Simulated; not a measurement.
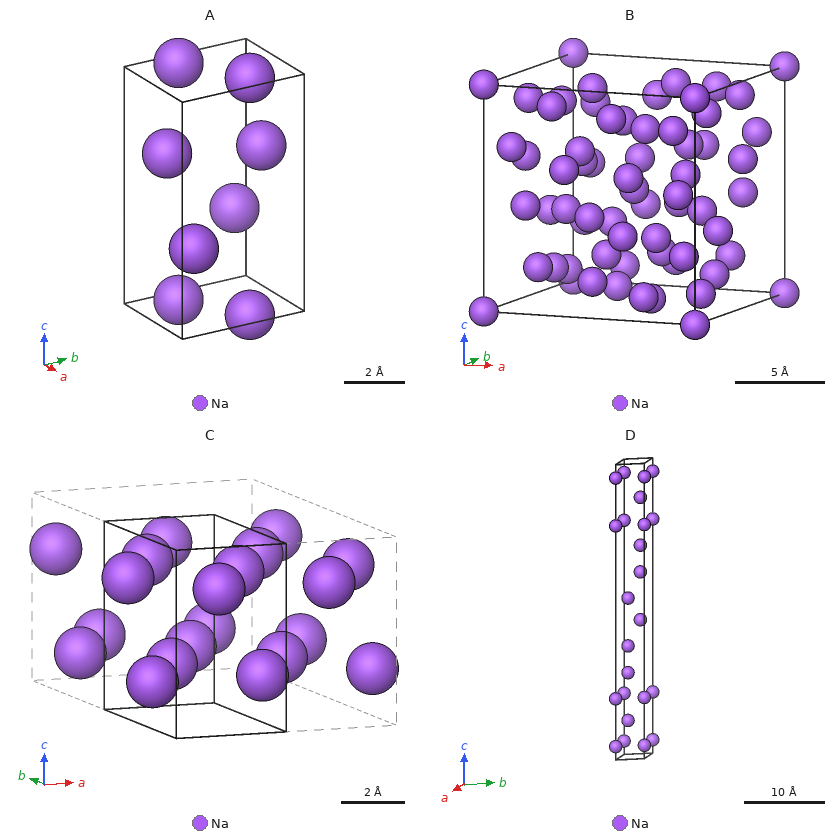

Four structures of Na, each relaxed to rest (conventional cells in solid outline, small ones repeated, each panel with its own scale). Method: DFT PBE, scalar-relativistic, plane waves, PAW, without spin polarisation.

Name the structure in each panel.

Answer. A: 6 atoms a cell on a primitive hexagonal lattice, P6_222; B: 58 atoms a cell on a body-centred cubic lattice, I-43m; C: 4 atoms a cell on a base-centred orthorhombic lattice, Cmcm; D: 12 atoms a cell on a rhombohedral (trigonal R) lattice, R-3m.

Which of these is lowest in energy, and how far above it do the others lie?

Answer. C, then B (+13 meV/atom), D (+21 meV/atom) and A (+158 meV/atom), energies at zero smearing.

Collect the results in a table.

Answer.
| panel | structure | E − E(lowest) (meV/atom) | volume (Å³/atom) | gap (eV) |
| --- | --- | --- | --- | --- |
| C | Cmcm | 0 | 37.0 | metal |
| B | I-43m | 13 | 37.3 | metal |
| D | R-3m | 21 | 37.5 | metal |
| A | P6_222 | 158 | 45.2 | metal |

Some of these may be structure types tried for this composition rather than known phases, and the most stable form need not be among them. Gaps are taken on the k-mesh, the band path or extra points of each run.

Timing: 4 timed runs behind this (PBE cell relaxation; inputs of 4 to 29 atoms) took 27 s to 9.4 min of wall time each, on one thread of Intel Xeon 6975P-C (Granite Rapids), where recorded. Some hosts were shared with other jobs. The program was a development build.
